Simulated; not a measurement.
ZrO2: several calculations on one system

### Relaxation

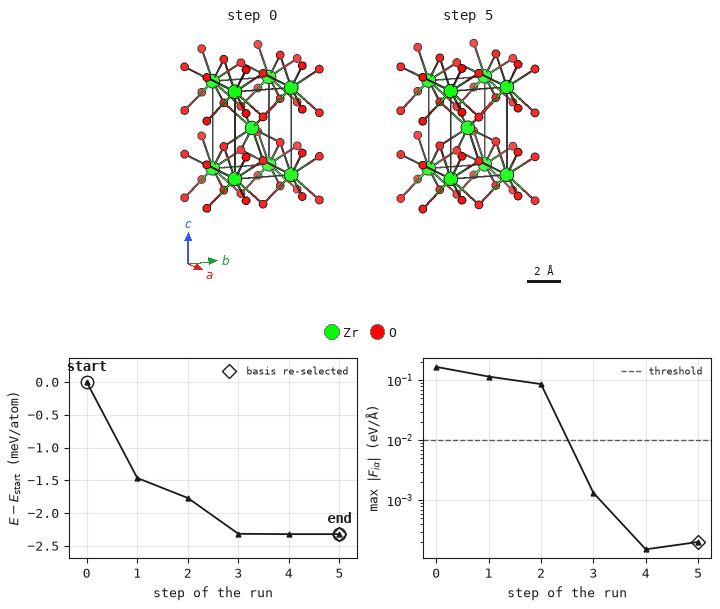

First and last geometry of a relaxation of crystalline ZrO$_{2}$ (built on the ZrO2-type type), with the history of the run. Style: ball-and-stick. Shown: the cell of the calculation, slightly off an axis.

Case: volume × 1.070.

Level of theory: DFT r2SCAN, scalar-relativistic, plane waves, PAW. Set-up: plane-wave cutoff 500 eV; k-point mesh 6 × 6 × 4; occupations gaussian; smearing width 0.05 eV; no spin polarisation; cell relaxed at fixed volume; force threshold 0.01 eV/Å; at most 40 steps.

Question: What do the curves and the structures tell?

Answer: It converged. The energy falls by 2.3 meV per atom in 4 accepted moves (5 points after the start). The largest force component goes from 0.17 to 0.0002 eV/Å. The pressure goes from −12.10 to −9.89 GPa. At 1 point the geometry stayed and the basis and grid were re-selected for the new cell (energy shift of less than 0.05 meV per atom at most each time). The largest moves relative to the cell, 0.036 Å, are those of O atoms. Zr stays in place. The drawn cell changes at constant volume: a = b 3.669 → 3.657 Å (−0.3 %), c 5.388 → 5.424 Å (+0.7 %). Near-neighbour distances that change, for instance: O–Zr 2.489 → 2.516 Å, O–Zr 2.095 → 2.076 Å. The space group stays P4_2/nmc (No. 137). The run took 16 s on 4 threads of Arm Neoverse V1, on a shared host, peak memory 0.55 GiB.

### Relaxation

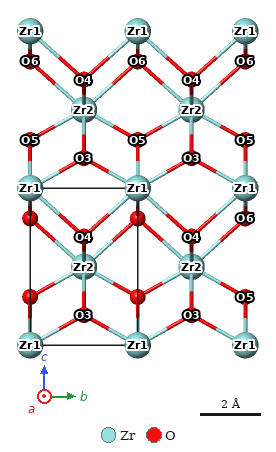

Crystalline ZrO$_{2}$ (built on the ZrO2-type type), before the relaxation. Style: ball-and-stick. Shown: the cell of the calculation, repeated 1 × 2 × 2 with one cell outlined, along the a axis.

Case: volume 11.253 Å^3/atom.

All numbers below come from an electronic-structure code, DFT r2SCAN, scalar-relativistic, plane waves, PAW.

The input:
```yaml
crystal:
  lattice:
    - [3.589952388, 0.0, 0.0]
    - [0.0, 3.589952388, 0.0]
    - [0.0, 0.0, 5.2387095843]
  atoms:
    - { symbol: Zr, position: [0.0, 0.0, 0.0] }
    - { symbol: Zr, position: [0.5, 0.5, 0.5] }
    - { symbol: O, position: [0.0, 0.5, 0.1925049494] }
    - { symbol: O, position: [0.0, 0.5, 0.6925049494] }
    - { symbol: O, position: [0.5, 0.0, 0.3074950506] }
    - { symbol: O, position: [0.5, 0.0, 0.8074950506] }
basis:
  ecutwfc: 500
  ecutrho_ratio: 4
kpoints:
  mp_grid: { grid: [6, 6, 4] }
hamiltonian:
  xc: r2scan
scf:
  occupations: { method: gaussian, width: 0.05 }
output:
  forces: true
  stress: true
  eigenvalues: true
relax:
  f_tol: 0.01
  max_steps: 40
  cell: { stress_tol: 0.1, fix: [volume] }
```

Run as
```bash
dft run input.yaml --threads 4 --pin off --max-ram 7168MiB --backend cpu --events-out ev --progress --plain --runs-dir out
```

### Predict the outcome.

The energy falls by 1.3 meV per atom in 3 accepted moves (4 points after the start). The largest force component goes from 0.14 to 0.00043 eV/Å. The pressure goes from 2.42 to 0.76 GPa. At 1 point the geometry stayed and the basis and grid were re-selected for the new cell (energy shift of less than 0.05 meV per atom at most each time). The largest moves relative to the cell, 0.028 Å, are those of O3, O4, O5 and O6. O4 goes along +c. Zr stays in place. The drawn cell changes at constant volume: a = b 3.590 → 3.598 Å (+0.2 %), c 5.239 → 5.215 Å (−0.4 %). Among the contacts that change: Zr1–O4 2.412 → 2.392 Å, Zr1–O3 2.059 → 2.074 Å. The space group stays P4_2/nmc (No. 137). The run took 13 s on 4 threads of Arm Neoverse V1, with other jobs on the host, peak memory 0.53 GiB.

History of the run:

| step | E − E(0), meV/atom | largest force component, eV/Å | pressure, GPa | note |
| --- | --- | --- | --- | --- |
| 0 | 0.00 | 0.1371 | 2.42 |  |
| 1 | -0.77 | 0.0974 | 1.81 |  |
| 2 | -1.30 | 0.0160 | 0.74 |  |
| 3 | -1.35 | 0.0004 | 0.76 |  |
| 4 | -1.35 | 0.0004 | 0.76 | same geometry, new basis |

### A change

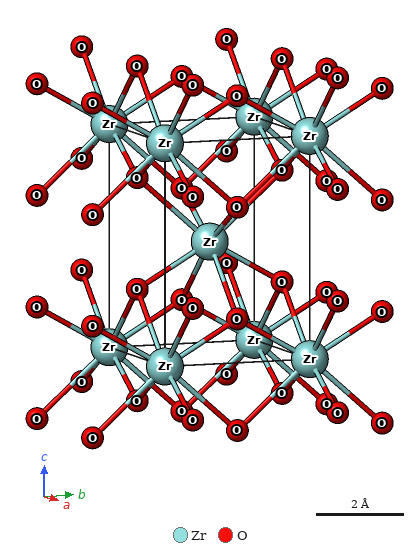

Reference structure: a crystal of ZrO2 (built on the ZrO2-type type). A ball-and-stick model of the cell of the calculation, seen slightly off an axis.

The calculation used an electronic-structure code, DFT r2SCAN, scalar-relativistic, plane waves, PAW. Set-up: plane-wave cutoff 500 eV; k-point mesh 6 × 6 × 4; occupations gaussian; smearing width 0.05 eV; no spin polarisation.

The variant: The cell is strained by +0.5 % along [3 0 −2], −0.5 % along [3 0 2], none along the third axis (volume 0.0 %), the atoms keeping their fractional coordinates. No relaxation follows.

Input
```yaml
crystal:
  lattice:
    - [3.6011303608, 0.0, -0.0180056518]
    - [0.0, 3.6011303608, 0.0]
    - [-0.0261372373, 0.0, 5.227447463]
  atoms:
    - { symbol: Zr, position: [0.0, 0.0, 0.0] }
    - { symbol: Zr, position: [0.5, 0.5, 0.5] }
    - { symbol: O, position: [0.0, 0.5, 0.1968433066] }
    - { symbol: O, position: [0.0, 0.5, 0.6968433066] }
    - { symbol: O, position: [0.5, 0.0, 0.3031566934] }
    - { symbol: O, position: [0.5, 0.0, 0.8031566934] }
basis:
  ecutwfc: 500
  ecutrho_ratio: 4
kpoints:
  mp_grid: { grid: [6, 6, 4] }
hamiltonian:
  xc: r2scan
scf:
  occupations: { method: gaussian, width: 0.05 }
output:
  forces: true
  stress: true
  eigenvalues: true
```

Command:
```bash
dft run input.yaml --threads 4 --pin off --max-ram 7168MiB --backend cpu --events-out ev --progress --plain --runs-dir out
```

What does the calculation give for the changed structure?

The energy changes by less than 1 meV per atom. Pressure: 0.0 GPa before, 0.1 GPa after. The principal stresses (compression positive) are 1.0 GPa along [3 0 2], −0.8 GPa along [3 0 −2], none along the third axis. The largest forces, 0.11 eV/Å, act on Zr1 and Zr2; on Zr1 it points along +a. Among the bonded contacts that change: O–Zr 2.399 → 2.387 to 2.411 Å, O–Zr 2.074 → 2.065 to 2.083 Å. The space group (tolerance 0.01 Å) goes from P4_2/nmc (No. 137) to P2_1/m (No. 11).

### Distortion

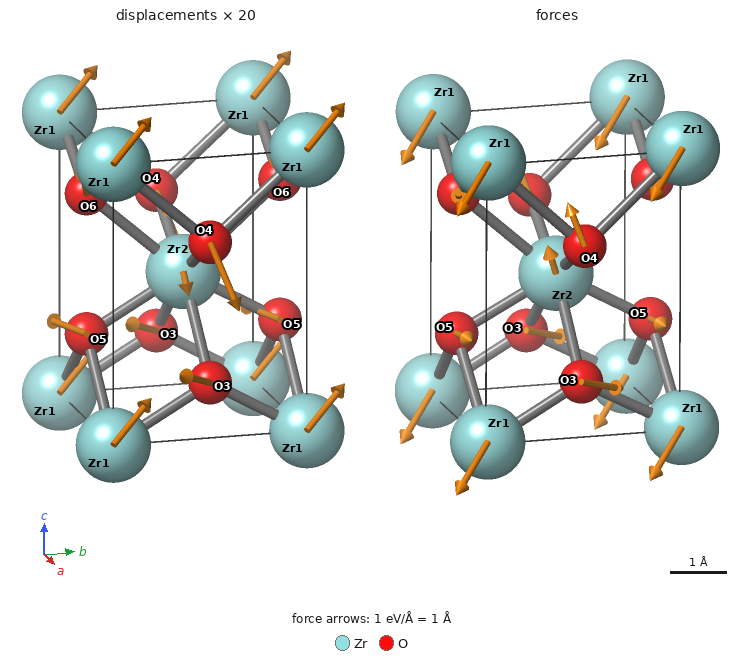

Left: solid ZrO$_{2}$ (built on the ZrO2-type type), with orange arrows for the displacements applied to it (without the part that the change of the cell carries along). Right: the displaced structure with the computed forces. Besides, the cell is strained by +0.9 % along [3 3 1], −0.6 % roughly along [1 −2 1], −0.7 % roughly along [2 −1 −2] (volume −0.4 %). A ball-and-stick model of the cell of the calculation, seen slightly off an axis.

These are results of DFT r2SCAN, scalar-relativistic, plane waves, PAW, not measurements. (plane-wave cutoff 500 eV; k-point mesh 6 × 6 × 4; occupations gaussian; smearing width 0.05 eV; no spin polarisation)

Question: How do the forces relate to the distortion?

Answer: Atoms are displaced by up to 0.08 Å (root mean square over those that move 0.06 Å) relative to the cell: O5 0.08 Å roughly along [−3 −1 0], Zr1 0.06 Å roughly along [−1 2 1]. No relaxation follows. Near-neighbour distances before and after: O–Zr 2.399 → 2.345 to 2.477 Å, O–Zr 2.074 → 1.999 to 2.134 Å. The space group (tolerance 0.01 Å) goes from P4_2/nmc (No. 137) to P1 (No. 1). The energy rises by 27.4 meV per atom. The pressure goes from 0.0 to 2.7 GPa. The principal stresses (compression positive) are 5.5 GPa along [0 1 1], 4.1 GPa along [2 −2 1], −1.3 GPa along [3 2 −1]. The largest force is 1.3 eV/Å, on Zr1, along [3 −3 −2]. The forces mostly point back along the displacements (cosine −0.94).
